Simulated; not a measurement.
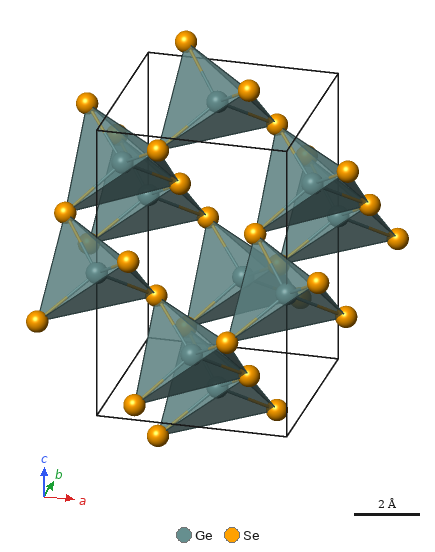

The starting point is crystalline GeSe2 (set up in I-42d). A polyhedral model of the conventional cell (2 times the calculation's cell), seen from a free direction. Lengths and directions refer to the drawn axes.

Computed with DFT PBE, scalar-relativistic, plane waves, PAW. Settings: plane-wave cutoff 420 eV; k-point mesh 6 × 6 × 6; occupations gaussian; smearing width 0.02 eV; no spin polarisation.

The variant: The volume is changed by −9.0 %. The cell's shape and the atoms are relaxed at that volume.

Input file:
```yaml
crystal:
  lattice:
    - [-2.8986527142, 2.8986527142, 4.8101429741]
    - [2.8986527142, -2.8986527142, 4.8101429741]
    - [2.8986527142, 2.8986527142, -4.8101429741]
  atoms:
    - { symbol: Ge, position: [0.5, 0.5, 0.0] }
    - { symbol: Ge, position: [0.25, 0.75, 0.5] }
    - { symbol: Se, position: [0.3750130512, 0.8725621297, -0.0024357874] }
    - { symbol: Se, position: [0.1274378703, 0.1250020829, 0.5024509215] }
    - { symbol: Se, position: [0.8749979171, 0.3774488386, 1.0024357874] }
    - { symbol: Se, position: [0.6225511614, 0.6249869488, 0.4975490785] }
basis:
  ecutwfc: 420
kpoints:
  mp_grid: { grid: [6, 6, 6] }
hamiltonian:
  xc: pbe
scf:
  occupations: { method: gaussian, width: 0.02 }
output:
  forces: true
  stress: true
  eigenvalues: true
relax:
  adjacent_minimum: "off"
  f_tol: 0.01
  max_steps: 30
  cell: { stress_tol: 0.1, fix: [volume] }
```

Run as
```bash
dft run input.yaml --threads 2 --pin off --max-ram 5120MiB --backend cpu --events-out ev --progress --plain --runs-dir out
```

What does the calculation give for the changed structure?

The drawn cell changes as follows: a = b 6.067 → 5.738 Å (−5.4 %), c 9.651 → 9.819 Å (+1.7 %); the volume changes by −9.0 %. The largest moves relative to the cell, 0.12 Å, are those of Se3, Se4, Se5 and Se6. Se4 goes along −b. Ge stays in place. Among the bonded contacts that change: Ge–Se 2.401 → 2.390 Å. The space group stays I-42d (No. 122). The energy rises by 12.5 meV per atom. Pressure: 0.0 GPa before, 1.6 GPa after. The gap on the k-mesh: 1.64 eV before, 1.31 eV after.

Drawn alike, the variant:

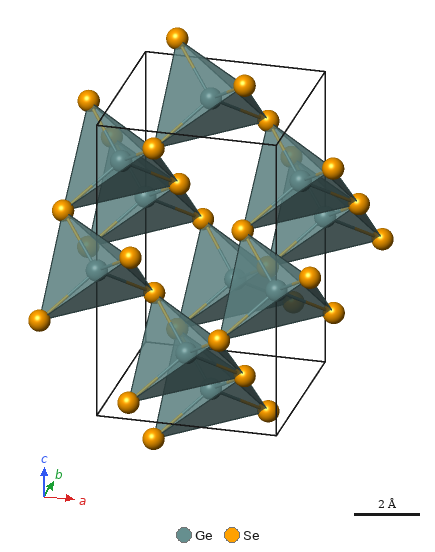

One of the runs behind this, the PBE fixed-volume relaxation (6 atoms in its input), took 65 s on 2 threads of Arm Neoverse V2, with a peak memory of 0.58 GiB. The host was shared, and the program was a development build.
